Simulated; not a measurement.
**KMnF3: density, localisation and related maps**

```
K Mn F
1.0
     4.18690    0.00000    0.00000
     0.00000    4.18690    0.00000
     0.00000    0.00000    4.18690
K Mn F
1 1 3
Direct
  0.50000 0.50000 0.50000
  0.00000 0.00000 0.00000
  0.50000 0.00000 0.00000
  0.00000 0.50000 0.00000
  0.00000 0.00000 0.50000
```

Space group Pm-3m; spin-polarised.

All numbers below come from DFT r2SCAN, scalar-relativistic, plane waves, PAW.

The density is the valence pseudo-density of a PAW calculation; it isn't the true density close to the nuclei.

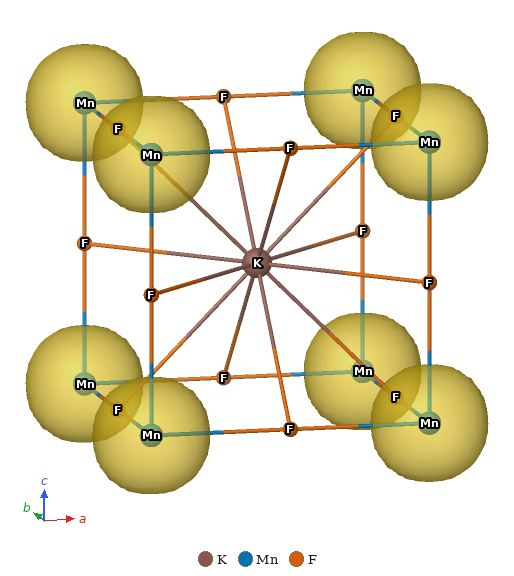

Figure 1. Isosurface of the spin density (up minus down) at +0.3 e/Å³ (yellow), seen at an oblique angle. Sticks mark near contacts.

Where is the spin, and how is it ordered?

The spin density sits on Mn: +4.2 μB in one cell of 5 atoms, with smaller moments on other sites: F (up to +0.07 μB): parallel moments, as they must be, since the calculation's own cell holds one magnetic site. The cell of the calculation (5 atoms) carries 5.0 μB of net spin moment.

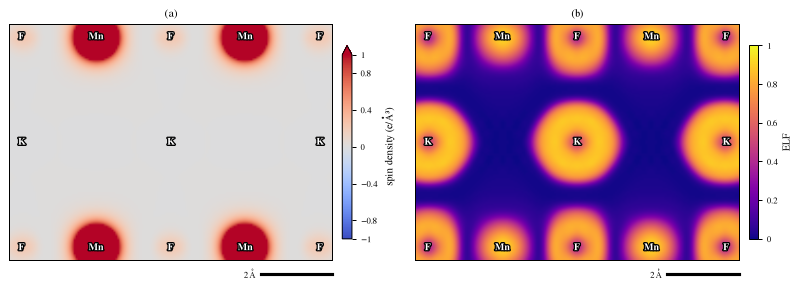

Figure 2. (a) spin density (up minus down); (b) electron localisation function on the (101̄) plane of the conventional cell.

What do the fields say about this system?

The plane passes through K, Mn and F nuclei. Mn–F (2.09 Å): the ELF peaks at about 0.80 in the valence shell of F, 0.6 Å from its nucleus, and is about 0.10 at the midpoint; no localised pair shows between them. K–F (2.96 Å): the ELF is about 0 at the midpoint (an ionic contact with no shared pair). The features right at K and Mn lie inside the PAW spheres, where the map follows smoothed inner orbitals and isn't to be read closely.

Does the calculation give a band gap?

It is gapped, with a Kohn–Sham gap of 2.0 eV on the k-point mesh (the band edges may lie off the mesh, which would make the gap smaller).

Cost: the r2SCAN single point behind this (5 atoms in its input) took 34 s on one thread of Arm Neoverse V2, with a peak memory of 0.59 GiB. Launch command: `dft run input.yaml --threads 1 --pin off --max-ram 2560MiB --backend cpu --events-out ev --progress --plain --runs-dir out`. The host was shared, so the time is rough. The program was a development build.
